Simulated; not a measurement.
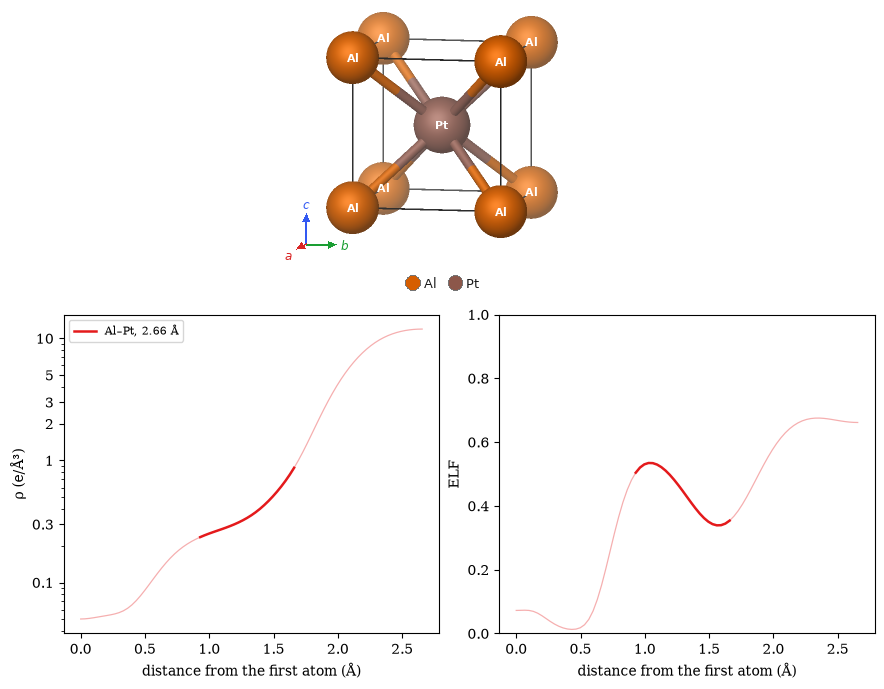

The picture shows: AlPt. Valence electron density and electron localisation function along straight lines between neighbouring atoms. Thin, pale parts lie inside the atomic spheres. The structure is drawn too.

Space group Pm-3m; a cell that goes back to a database of computed crystals (as listed there, or changed since), not necessarily the ambient phase; computed without spin polarisation.

Level of theory: DFT r2SCAN, scalar-relativistic, plane waves, PAW.

In a PAW calculation such maps are meaningful between the atoms, not at the nuclei.

**What can be read from the curves?**

Al–Pt (2.66 Å): ρ at the midpoint is about 0.36 e/Å³; the ELF is about 0.45 at the midpoint.

Run time: the r2SCAN cell relaxation behind this (2 atoms in its input) took 36 s (wall time) on one thread of Arm Neoverse V1. The host was shared with other jobs. The program was a development build.
